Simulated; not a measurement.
# Ge: 6 runs along one coordinate

System: Ge (P2₁, 4 atoms in the cell).
Method: DFT r2SCAN, scalar-relativistic, plane waves, PAW, no spin polarisation.

The 6 runs differ only in the geometry, by a shift of atoms along one path in a fixed cell. The shift s is measured from run 4: Ge1 moves along the Cartesian direction (−0.71, −0.71, 0.00), and Ge2, Ge3 and Ge4 with it in fixed proportion. The structure derives from a Materials Project entry.

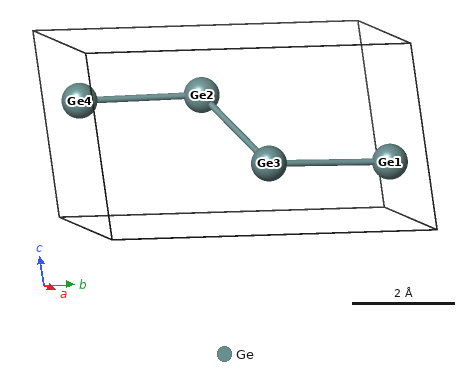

Figure 1. The structure of run 4 (ball-and-stick view of the cell of the calculation, set on other vectors, seen slightly off an axis; atoms are numbered from 1 in the order of the input). An atom can appear more than once, as a periodic image.

### Input of run 4
```yaml
crystal:
  lattice:
    - [3.9956487014, 0.0, 0.0]
    - [-1.9978243507, 3.46033328, 0.0]
    - [0.0, 0.0, 6.6027109586]
  atoms:
    - { symbol: Ge, position: [0.6582923939, 0.3272029402, 0.0629814339] }
    - { symbol: Ge, position: [0.3417076061, 0.6727970598, 0.5629814339] }
    - { symbol: Ge, position: [0.6750409394, 0.3394637265, 0.4370185661] }
    - { symbol: Ge, position: [0.3249590606, 0.6605362735, 0.9370185661] }
basis:
  ecutwfc: 500
kpoints:
  mp_grid: { grid: [12, 12, 6] }
hamiltonian:
  xc: r2scan
scf:
  occupations: { method: gaussian, width: 0.03 }
output:
  forces: true
  stress: true
  eigenvalues: true
```

Command:
```bash
dft run input.yaml --threads 2 --pin off --max-ram 5120MiB --backend cpu --events-out ev --progress --plain --runs-dir out
```

Lattice vectors (Å) and fractional positions of run 4:
```
   3.995649    0.000000    0.000000
  -1.997824    3.460333    0.000000
   0.000000    0.000000    6.602711
Ge  0.658292  0.327203  0.062981
Ge  0.341708  0.672797  0.562981
Ge  0.675041  0.339464  0.437019
Ge  0.324959  0.660536  0.937019
```

Run 2 differs from it as follows:
```diff
-    - { symbol: Ge, position: [0.6582923939, 0.3272029402, 0.0629814339] }
-    - { symbol: Ge, position: [0.3417076061, 0.6727970598, 0.5629814339] }
-    - { symbol: Ge, position: [0.6750409394, 0.3394637265, 0.4370185661] }
-    - { symbol: Ge, position: [0.3249590606, 0.6605362735, 0.9370185661] }
+    - { symbol: Ge, position: [0.6834152122, 0.3455941196, 0.0629814339] }
+    - { symbol: Ge, position: [0.3165847878, 0.6544058804, 0.5629814339] }
+    - { symbol: Ge, position: [0.6499181211, 0.321072547, 0.4370185661] }
+    - { symbol: Ge, position: [0.3500818789, 0.678927453, 0.9370185661] }
```

### Results, with one run withheld

```tsv
run	shift s of Ge1 (Å)	free energy per atom, from the lowest run given (meV)	pressure (GPa)	gap on the mesh (eV)	force along the path (eV/Å)
1	−0.1500	6.73	−0.13	0.28	0.471
2	−0.0900	?	?	?	?
3	−0.0150	0.00	−0.01	0.10	−0.054
4	0.0000	0.31	−0.01	0.12	−0.109
5	0.0150	0.82	−0.02	0.14	−0.166
6	0.0450	2.50	−0.06	0.20	−0.283
```

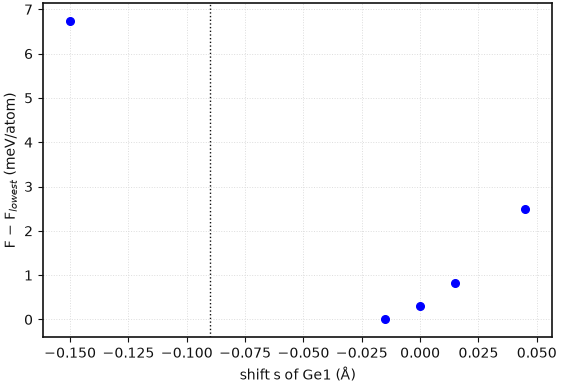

Figure 2. Free energy per atom of the runs given; the dotted line marks run 2.

Fit the runs given and predict run 2.

A cubic polynomial in the coordinate, fitted to the 5 runs given, misses them by under 0.01 meV per atom. With x = s + 0.0210, it reads F = −0.06033 + 7.5204 x + 471.23 x² + 37.878 x³ (meV per atom). At run 2 it gives 1.65 meV per atom, and the run itself gives 1.55. The slope of the fit gives a force −dF/ds of 0.228 eV/Å along the path (summed over the atoms that move), and the printed forces give 0.224 eV/Å. The fit has its minimum at s = −0.0290 Å. The gap on the mesh lies between 0.10 eV (run 3) and 0.28 eV (run 1); run 2 has 0.17 eV. These are gaps of this functional on this mesh, which can miss the band edges; they aren't the measured gap.

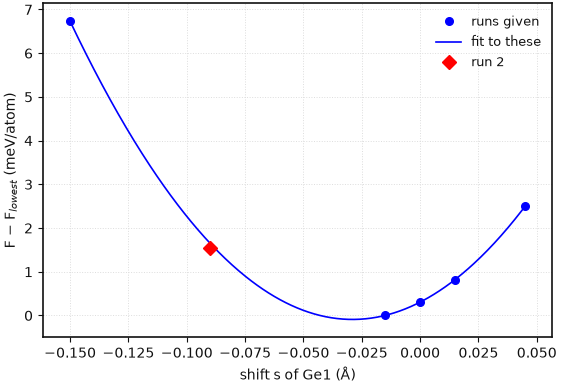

Figure 3. The fit and the withheld run.

### Output, shortened to warnings, some set-up lines, iterations and results (run 2)
```
Basis set: ecut = 500 eV, 2311 PW (Γ), exchange–correlation on 120×120×200 points (64 copies of the dense FFT grid, shifted against one another)
Symmetry: 2 space group operations
k-points: 296 of 864 (time reversal used)
Initial density: superposition of atomic densities (neutral atoms: chi_scale 0, normalization atom), corrected by the library's trained network
[...]
SCF iter   1: F=—  HF=-17211.531908 eV  |F-HF|=—  |Δ(HF+E_count)|=         —  Δρ=6.49e-3  dr2=1.30e-2  dr2_τ=8.88e-3  ethr=1.77e-3  ⟨swp⟩=6.3  Hψ=38976  notcnv=0  defer=6
SCF iter   2: F=—  HF=-17211.550219 eV  |F-HF|=—  |Δ(HF+E_count)|=   1.83e-2  Δρ=1.66e-3  dr2=1.06e-3  dr2_τ=4.75e-5  ethr=2.32e-5  ⟨swp⟩=2.0  Hψ=22093  notcnv=0  defer=419
SCF iter   3: F=—  HF=-17211.550313 eV  |F-HF|=—  |Δ(HF+E_count)|=   9.39e-5  Δρ=1.18e-3  dr2=4.56e-4  dr2_τ=5.03e-6  ethr=1.90e-6  ⟨swp⟩=2.0  Hψ=15744  notcnv=0  defer=123
SCF iter   4: F=—  HF=-17211.550399 eV  |F-HF|=—  |Δ(HF+E_count)|=   8.64e-5  Δρ=5.31e-5  dr2=2.27e-6  dr2_τ=7.20e-8  ethr=8.15e-7  ⟨swp⟩=2.0  Hψ=11757  notcnv=0  defer=123
SCF iter   5: F=—  HF=-17211.550398 eV  |F-HF|=—  |Δ(HF+E_count)|=   1.51e-6  Δρ=1.83e-5  dr2=2.61e-7  dr2_τ=4.22e-9  ethr=4.04e-9  ⟨swp⟩=2.0  Hψ=17933  notcnv=0  defer=123
SCF iter   6: F=-17211.550398 eV  HF=-17211.550398 eV  |F-HF|=0.00e0  |Δ(HF+E_count)|=   7.61e-8  Δρ=2.35e-6  dr2=5.85e-9  dr2_τ=1.17e-10  ethr=1.79e-10  ⟨swp⟩=6.6  Hψ=38728  …
SCF 1 converged in 6 iterations: F = -17211.550398 eV  dr2 = 5.85e-9
SCF converged after 6 iterations
Free energy (F): -17211.550398 eV
Harris-Foulkes:  -17211.550398 eV  (|F-HF|=0.00e0)
Internal energy: -17211.550398 eV  (E = F + TS)
E sigma→0 (E₀):  -17211.550398 eV
Entropy (-TS):   -0.000000 eV (-0.000 meV/atom)
Fermi energy:    8.529527 eV
--- Per-component energies (eV) ---
  E_band       = -640.642589
  E_kinetic    = 443.964641
  E_local      = -9923.571724  (includes V_loc(G=0)·N_el)
  E_nonlocal   = 1680.049814
  E_hartree    = 4359.001590
  E_xc         = -276.340629
  E_vxc        = -271.529641  (∫ρ·V_xc dr)
  E_paw        = -8136.639280  (= ΣΔE_a)
  E_vpaw       = -1302.805413  (= ΣTr[D̂ρ^β])
  E_aug_tail   = 0.000064  (compensation charges beyond the density's cutoff)
  E_vtau       = 15.244309  (kinetic-family band-sum trace: ∫τ·v_τ [+ j·A + Jᵃ·Aᵃ] dr)
  E_ewald      = -5353.671810
  E_core_change = -4.343063  (= ΣΔE_core)
  E_smearing   = -0.000000  (= −TS)
  E_closure    = -0.000000  (closes the sum)
  Σ components = -17211.550398   (vs F -17211.550398, Δ=0.00e0)
--- Forces (eV/Å), atoms counted from 1 ---
  atom   1  Ge    -0.04304905    -0.03955727     0.01569255
  atom   2  Ge     0.04304905     0.03955727     0.01569255
  atom   3  Ge     0.03606082     0.03955324    -0.01569256
  atom   4  Ge    -0.03606082    -0.03955324    -0.01569256
  max |Σ_I F_I| component: 2.56e-8 eV/Å
--- Stress (GPa, compression-positive) ---
        0.007684      -0.026197       0.000000
       -0.026197       0.007775       0.000000
        0.000000       0.000000      -0.125969
  P = ⅓ Tr σ = -0.0368 GPa (-0.368 kbar)
```

Time and hardware: 6 timed runs behind this (r2SCAN single point; inputs of 4 atoms) took 33 to 35 s of wall time each (median 35 s), on 2 threads of Intel Xeon 6975P-C (Granite Rapids). The hosts were shared, and the program was a development build.
